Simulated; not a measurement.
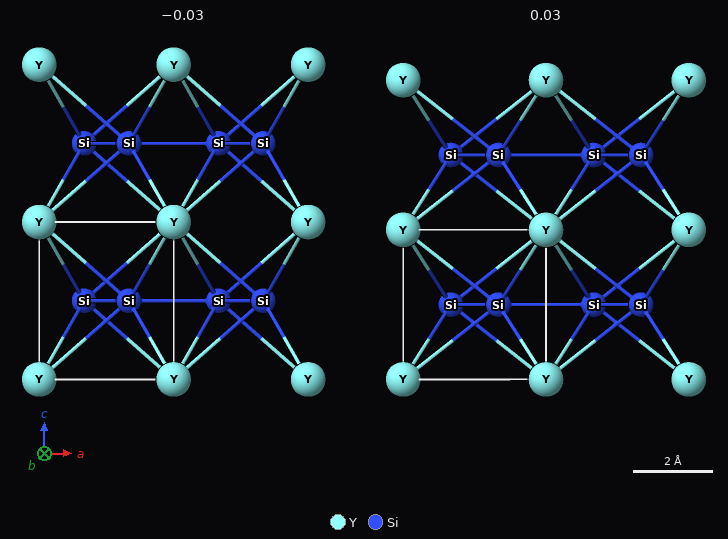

Solid YSi₂ (set up in P6/mmm), under biaxial strain in the a–b plane (c relaxed, atoms fixed by symmetry), with energies (extrapolated to zero smearing) counted from the relaxed crystal, which is the row at zero. The picture shows the first and the last member. Style: ball-and-stick. Shown: the cell of the calculation, repeated 2 × 1 × 2 with one cell outlined, along the b axis.

Computed with an electronic-structure code: DFT PBEsol, scalar-relativistic, plane waves, PAW. Settings: plane-wave cutoff 420 eV; k-point mesh 12 × 12 × 14; occupations gaussian; smearing width 0.1 eV; no spin polarisation; force threshold 0.008 eV/Å.

```tsv
strain	energy (meV/atom)	a (Å)	c (Å)
−0.03	24.05	3.941	3.995
−0.02	10.11	3.981	3.961
−0.01	2.29	4.022	3.933
0.0	0.00	4.062	3.902
0.01	?	?	?
0.02	7.93	4.144	3.831
0.03	17.12	4.184	3.798
```

> One row is withheld. What does the calculation give there?

A parabola through three neighbouring rows (0.0, 0.02, 0.03) gives, with Lagrange weights, (0.3333)(0.00) + (1.0000)(7.93) + (−0.3333)(17.12) = 2.22 meV/atom. The calculation gives 2.16 meV/atom (a = 4.103 Å, c = 3.869 Å). The estimate is 0.06 meV/atom too high. From the first member to the last: Si–Si 2.275 → 2.416 Å, Si–Y 3.028 → 3.073 Å.

The whole series:

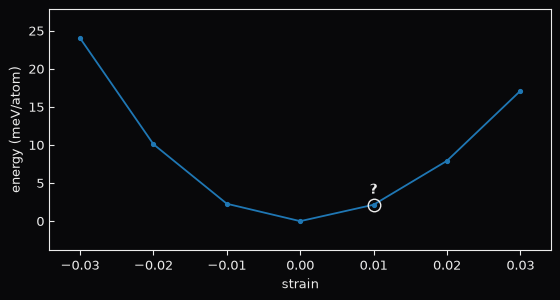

Whether another phase lies lower wasn't checked.

Wall-clock times with 3 atoms in the input, where recorded: PBEsol single point, 5.1 s; PBEsol cell relaxation (6 runs), 21 to 29 s each. They ran on one thread of Arm Neoverse V2. Launch command: `dft run input.yaml --threads 1 --pin off --max-ram 2560MiB --backend cpu --events-out ev --progress --plain --runs-dir out`. This isn't a like-for-like benchmark. The hosts were shared with other jobs. The program was a development build.
